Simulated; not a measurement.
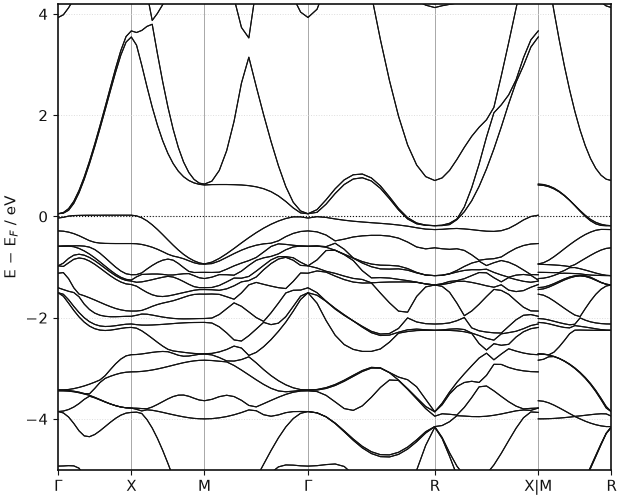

Band structure. Energies are counted from the Fermi level.

> Which of these calculations gave it?
A. Ni3Ge, space group Pm-3m, 4 atoms in the cell (cubic a = 3.530 Å); PBEsol+SOC
B. fcc Ag, space group Fm-3m, 1 atom in the primitive cell (cubic a = 4.085 Å); PBE
C. CuAl2, space group I4/mcm, 6 atoms in the primitive cell (a = 6.067 Å, c = 4.877 Å (tetragonal axes)); RPBE

A. A metal: bands cross the Fermi level along this path. A simple cubic lattice: the path Γ–X–M–Γ–R–X|M–R runs through the special points of its Brillouin zone.

PBEsol, built-in PAW, non-collinear spin, ferromagnetic start that ends with little or no moment, spin-orbit coupling, 8×8×8 k mesh, 420 eV cutoff, Fermi-Dirac smearing of 0.05 eV.

The PAW data sets were made with another functional. The cell comes from a database of computed structures, and whether it is the stable form of this composition wasn't checked. Bands are joined in order of energy, so crossings between the computed points show as kinks or gaps.

Wall time of the runs: PBE band structure, 1 s on 2 threads of Arm Neoverse V2; RPBE band structure (6 atoms), 11 s on 2 threads of Arm Neoverse V1; PBEsol band structure with spin-orbit coupling (4 atoms), 45 s on 2 threads of Intel Xeon 6975P-C (Granite Rapids). This isn't a like-for-like benchmark. The hosts were shared, and the program was a development build.
